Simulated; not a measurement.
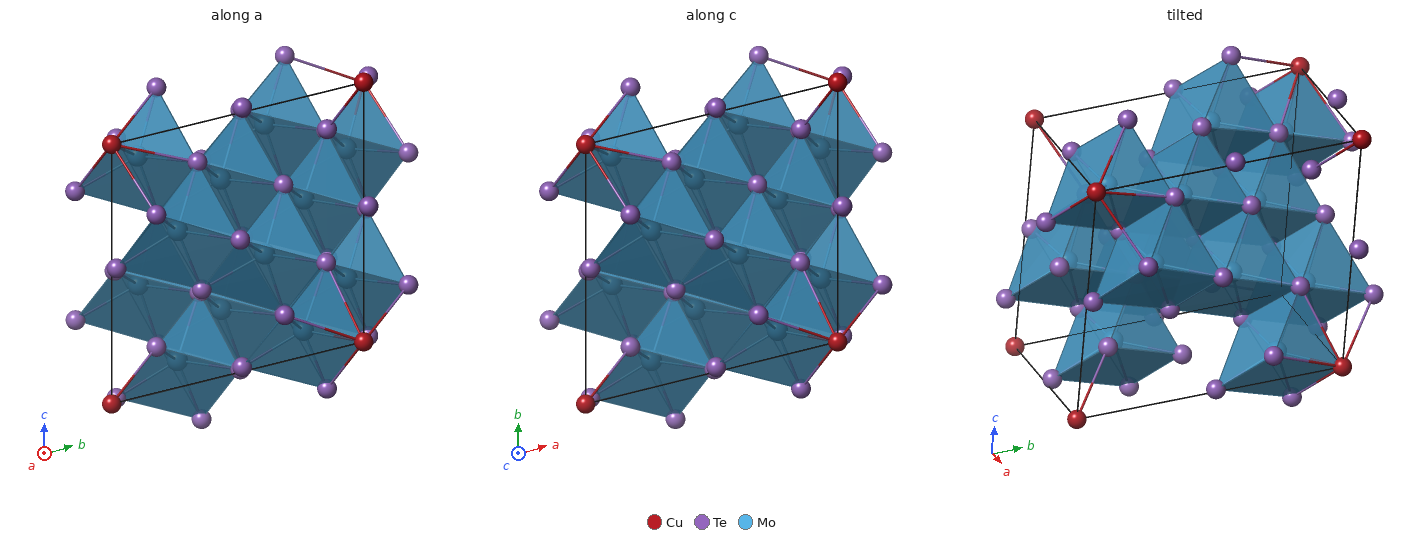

The crystal in a polyhedral representation, seen along the a axis, along the c axis and slightly off an axis. The parallelepiped is the simulation cell. Some neighbours outside the box are added. Cell: a = 10.344 Å, b = 10.344 Å, c = 10.344 Å, α = 71.64°, β = 71.64°, γ = 71.64°.

Describe the crystal.

This is CuTe23Mo12. Atoms per cell: 36 (1 Cu, 23 Te, 12 Mo).

It derives from a structure listed in the Materials Project, repeated into a supercell with a point defect put in. The atoms were relaxed in a fixed cell with the program, DFT PBE+D3(BJ), scalar-relativistic, plane waves, PAW.

Run time: the PBE+D3(BJ) relaxation behind this took 3.4 min of wall time on 4 threads of Intel Xeon 6975P-C (Granite Rapids). Shared host; development build.
